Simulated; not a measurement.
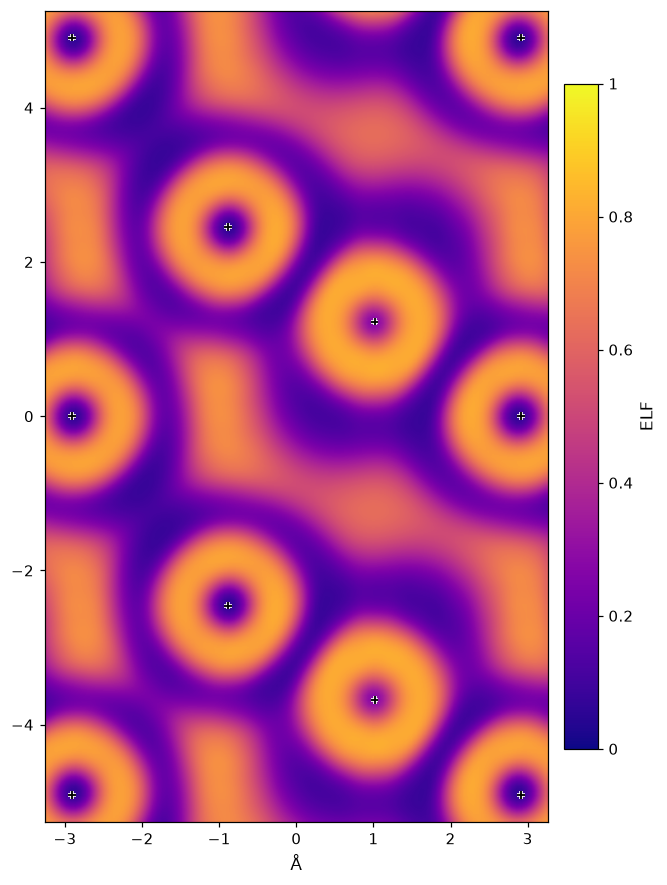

The ELF on a plane through atoms (crosses mark nuclei in the plane).

All numbers below come from DFT PBE, scalar-relativistic, plane waves, PAW.

Candidates:
A. CdTe, a = 8.10 Å, b = 4.68 Å, c = 15.34 Å, α = 90.00°, β = 90.00°, γ = 90.00°. Space group Cm; a point of a scan over the structure, not its minimum; a structure from a database of computed crystals, not necessarily the ambient phase; PAW files of the earlier set (soft_1).
B. Zr3O, a = 5.83 Å, b = 5.83 Å, c = 4.91 Å, α = 90.00°, β = 90.00°, γ = 120.00°. Space group P6₃22; a point of a scan over the structure, not its minimum; changed on purpose from its base cell (shift of Zr1 along [1 0 0], its symmetry partners moved alike: +0.050 A in the relaxed cell; c/a of the conventional cell at fixed volume 0.8429); not relaxed (largest force 0.5 eV/Å); PAW files of the earlier set (soft_1).

Which system is this?

Candidate B: Zr3O on the (100) plane of the conventional cell, which holds Zr and O. Zr–O (2.26 Å): the ELF peaks at about 0.80 in the valence shell of O, 0.6 Å from its nucleus, and drops to about 0.10 between the two atoms; no shared electron pair shows on this line. Zr–Zr (3.18 Å): the ELF is about 0.10 at the midpoint (no shared electron pair shows on this line).

Run times: of two timed runs behind this (PBE single point; inputs of 8 atoms), the shorter took 21 s of wall time and the longer 37 s, on 4 threads of Arm Neoverse V1 or Arm Neoverse V2. Launch command: `dft run input.yaml --threads 4 --pin off --max-ram 8192MiB --backend cpu --events-out ev --progress --plain --runs-dir out`. The hosts were shared with other jobs. The program was a development build.
